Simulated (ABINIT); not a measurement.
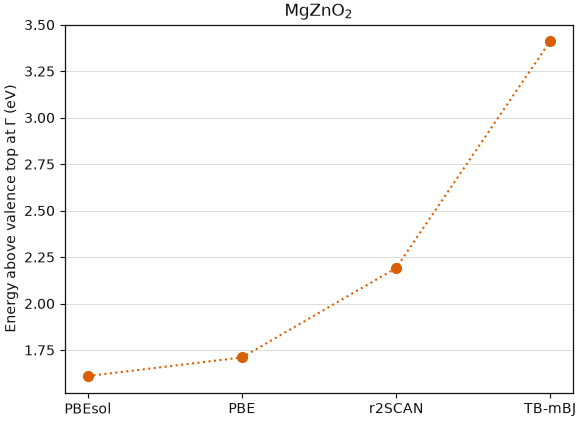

Lowest conduction level at Γ, counted from the valence-band top at Γ, by several methods on one cell of MgZnO₂, space group P3m1, 4 atoms in the cell; a = 3.306 Å, c = 5.209 Å (hexagonal axes). All runs are without spin-orbit coupling and carry no moments.

Question: How do the methods rank at Γ?

Answer: From low to high: PBEsol 1.61, PBE 1.71, r2SCAN 2.19, TB-mBJ 3.41 eV.

```
method  program  Γ (eV)
PBEsol   ABINIT    1.61
   PBE   ABINIT    1.71
r2SCAN   ABINIT    2.19
TB-mBJ   ABINIT    3.41
```

Settings. PBEsol: JTH PAW PBE v2.0, 9×9×5 k mesh, 626 eV cutoff, Fermi-Dirac smearing of 0.05 eV (ABINIT 10.8.3 (patched build)). PBE: JTH PAW PBE v2.0, 9×9×5 k mesh, 626 eV cutoff, Fermi-Dirac smearing of 0.05 eV (ABINIT 10.8.3 (patched build)). r2SCAN: JTH PAW PBE v2.0, 9×9×5 k mesh, 762 eV cutoff, Fermi-Dirac smearing of 0.05 eV (ABINIT 10.8.3 (patched build)). TB-mBJ: JTH PAW LDA v2.0, 6×6×4 k mesh, 762 eV cutoff, Fermi-Dirac smearing of 0.05 eV (ABINIT).

These are four of the 5 methods that were run on this cell. The cell comes from a database of computed structures, and whether it is the stable form of this composition wasn't checked. PBEsol, r2SCAN and TB-mBJ: the PAW data sets were made with another functional. LDA, GGA and most meta-GGA functionals understate gaps. TB-mBJ: the constant c of TB-mBJ comes from the pseudo density here, which moves gaps by up to 0.3 eV between sets of potentials.

Wall time of the runs with 4 atoms in the input: PBE single point, 3.2 min; PBEsol band structure, 5.4 min; TB-mBJ band structure, 12 min; r2SCAN band structure, 18 min. They ran on one thread of Arm Neoverse V1 or Intel Xeon 6975P-C (Granite Rapids). Launch command: `abinit run.abi > log 2>&1`. Each time covers all that its run computed. The hosts were shared, so the times are rough.
